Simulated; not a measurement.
System: zincblende GaAs, space group F-43m (No. 216), 2 atoms in the primitive cell, relaxed with r2SCAN; unstrained, cubic a = 5.666 Å. The cell is strained along x with the other two lengths held; symmetry fixes the atoms. Points keep the names of the unstrained cell; those that the strain makes unlike carry their directions on the cubic axes x, y, z. Computed with an electronic-structure code: PBE, built-in PAW set, no spin polarisation, no spin-orbit coupling, 8×8×8 k mesh, 420 eV cutoff, Fermi-Dirac smearing of 0.02 eV.

At 0 % the lowest conduction levels at the points plotted lie 0.47 eV (Γ), 0.98 eV (L), 1.48 eV (X [100]) and 1.48 eV (X [010]/[001]) above the valence top at Γ.

> How does each level move from −1.88 % to +1.02 %?

Γ falls by 0.16 eV, L stays within 0.05 eV, X [100] rises by 0.22 eV and X [010]/[001] goes from 1.42 through a maximum of 1.48 eV near 0 % to 1.46 eV. Unstrained, the X points are equivalent. At −1.88 % the lowest conduction level is 1.30 eV at X [100] and 1.42 eV at X [010]/[001] above the valence top, a splitting of 0.12 eV, or 63 meV for each 1 % of strain on average. The lowest is the one at Γ, over the whole range, so among these points the gap stays direct.

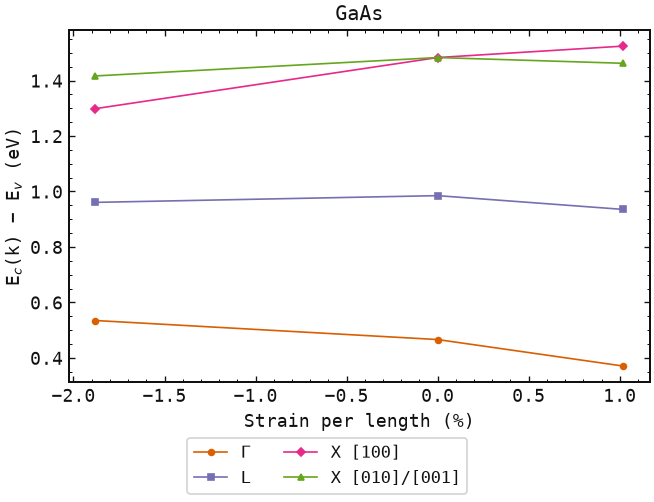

Lowest conduction level at each named k point, counted from the valence-band top at Γ.

| strain | Γ (eV) | L (eV) | X [100] (eV) | X [010]/[001] (eV) |
| --- | --- | --- | --- | --- |
| −1.88 % | 0.53 | 0.96 | 1.30 | 1.42 |
| 0 % | 0.47 | 0.98 | 1.48 | 1.48 |
| +1.02 % | 0.37 | 0.94 | 1.52 | 1.46 |

The strain splits the threefold valence top at Γ, and levels count from its highest part. Spin-orbit coupling is left out, which matters for As. LDA, GGA and most meta-GGA functionals understate gaps.

Time and hardware: 3 timed runs behind this (PBE single point; inputs of 2 atoms) needed 1 to 1.7 s of wall time each, on 4 threads of AMD EPYC 9R14 (Zen 4) or Arm Neoverse V1. Launch command: `dft run input.yaml --threads 4 --pin off --max-ram 5529MiB --backend cpu --events-out ev --progress --plain --runs-dir out`. The hosts were shared, and the program was a development build.
